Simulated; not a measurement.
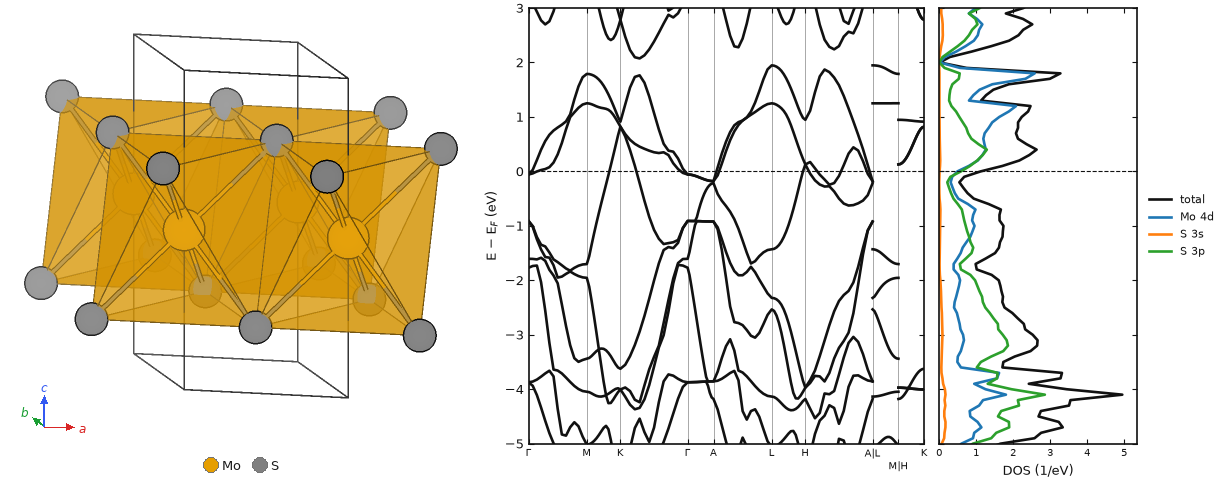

Band structure and density of states, beside the structure. Energies are counted from the Fermi level. The partial curves are projected on Löwdin-orthogonalised atomic shells.

System: MoS$_{2}$, space group P-3m1 (No. 164), 3 atoms in the cell.

DFT PBEsol, scalar-relativistic, plane waves, PAW, no spin polarisation, 18×18×8 k mesh, 420 eV cutoff, Gaussian smearing of 0.1 eV.

### Is there a gap at the Fermi level?

A metal: 3 bands cross the Fermi level along this path.

### What is the density of states at the Fermi level?

The density of states at the Fermi level isn't well fixed here: it changes fast, and within 0.3 eV it runs from 0.55 to 2.4 per eV and cell.

### Where is the tallest peak in the window, and which states make it?

The tallest peak in the window is at −4.1 eV; by projected weight it is S 3p (60 %) and Mo 4d (35 %).

### By band count a gap could open at this filling. What closes it?

The last band that the electron count would fill rises to 0.82 eV above the Fermi level at K, leaving holes there, and the next band dips to 0.24 eV below it between H and A, holding electrons: an overlap of 1.07 eV.

Run time: the PBEsol single point behind this (3 atoms in its input) took 69 s (wall time) on one thread of Intel Xeon Platinum 8259CL (Skylake/Cascade Lake), with a peak memory of 0.78 GiB. Launch command: `dft run input.yaml --threads 1 --pin off --max-ram 2560MiB --backend cpu --events-out ev --progress --plain --runs-dir out`. The host was shared with other jobs. The program was a development build.
